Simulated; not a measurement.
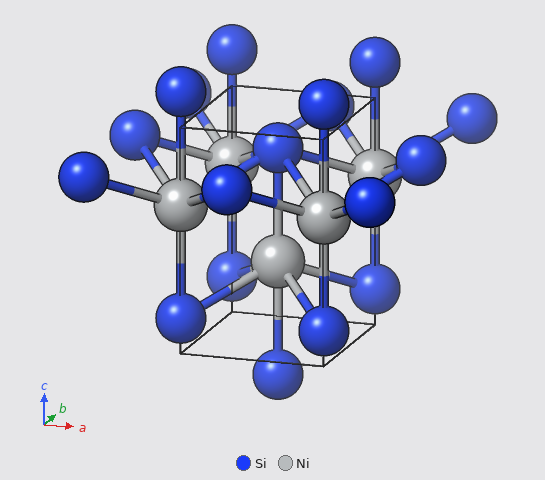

Structure drawing (ball-and-stick), viewed slightly off an axis. Lines trace the edges of the simulation cell. A few atoms beyond the faces are included.

```xyz
4
Lattice="2.9863 0.0000 0.0000 0.0000 3.2508 0.0000 0.0000 0.0000 4.6677" Properties=species:S:1:pos:R:3 pbc="T T T"
Si    1.4931    1.6254    3.9379
Si    2.9863    3.2508    0.7298
Ni    1.4931    1.6254    1.6020
Ni    0.0000    0.0000    3.0657
```

Setup: DFT r2SCAN, scalar-relativistic, plane waves, PAW; plane-wave cutoff 500 eV, 14×12×10 k-mesh, Gaussian smearing of 0.1 eV, no spin polarisation (a spin-restricted run, not always the ground state).

**What net charge does each kind of atom have (Bader)?**

Si +0.43 e; Ni -0.43 e.

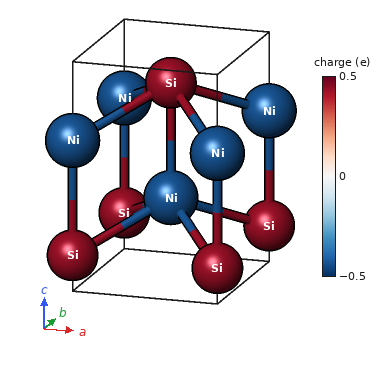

The atoms coloured by those charges.

The starting point was a structure as deposited in the Crystallography Open Database. Earlier steps of the study may have refined or changed the cell and positions. It went into a calculation with the program.

Run time: the r2SCAN single point behind this (4 atoms in its input) took 3.8 min of wall time on one thread of Arm Neoverse V1, with a peak memory of 1.1 GiB. The host was shared with other jobs. The program was a development build.
